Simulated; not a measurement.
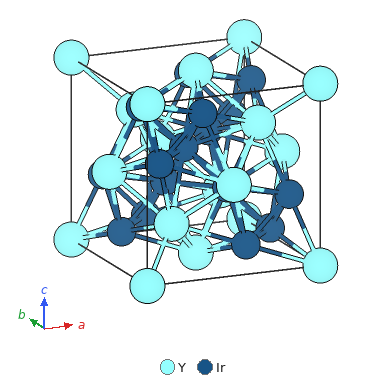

Crystal structure, ball-and-stick style, seen slightly off an axis. Lines trace the edges of the conventional unit cell. Cell: a = 7.49 Å, b = 7.49 Å, c = 7.49 Å, α = 90.00°, β = 90.00°, γ = 90.00°.

It goes back to a structure as deposited in the Crystallography Open Database. Earlier steps of the study, as a rule a relaxation of our own, may have changed the cell and positions, so they can lie some per cent off the listed ones. The program was used for an electronic-structure calculation on it.

Question: In words:

Answer: Its composition is YIr2. Space group Fd-3m (No. 227), lattice face-centred cubic. The structure is of the kind named cubic Laves phase (C15, MgCu₂ type). Atoms per cell: 24 (8 Y, 16 Ir). Each Y is bonded to twelve Ir and four Y (about 3.1 Å to Ir, 3.2 Å to Y). Each Ir has six Y and six Ir (about 3.1 Å to Y, 2.6 Å to Ir). The bonds build a three-dimensional framework.

Computed with an electronic-structure code, DFT PBEsol, scalar-relativistic, plane waves, PAW. Settings: a 420 eV plane-wave basis, k-points about 0.18 Å⁻¹ apart, Gaussian smearing of 0.1 eV, no spin polarisation.

Question: Metal or not?

Answer: No gap: in this calculation bands cross the Fermi level.

Question: What does a Bader analysis give?

Answer: Y +1.62 e; Ir -0.81 e.

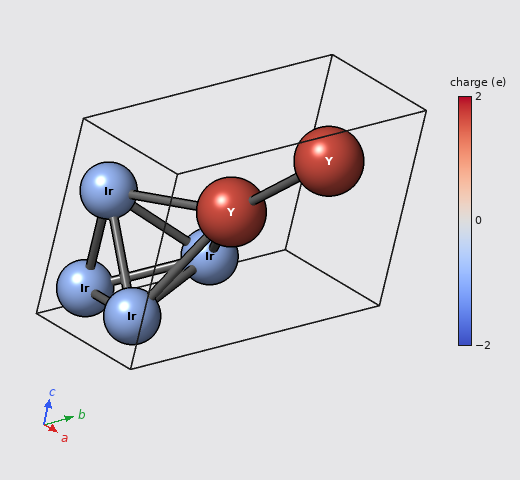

The atoms coloured by those charges. The run's cell of 6 atoms is drawn, so axes and origin can differ from the first picture.

Question: Do the forces and the stress vanish for this geometry?

Answer: Yes. All forces vanish to within 0.01 eV/Å. The pressure is 0.0 GPa, close to zero.

Cost: the PBEsol single point behind this (6 atoms in its input) took 70 s on one thread of Arm Neoverse V1, with a peak memory of 0.55 GiB. The command was `dft run input.yaml --threads 1 --pin off --max-ram 2560MiB --backend cpu --events-out ev --progress --plain --runs-dir out`. The host was shared, so the time is rough. The program was a development build.
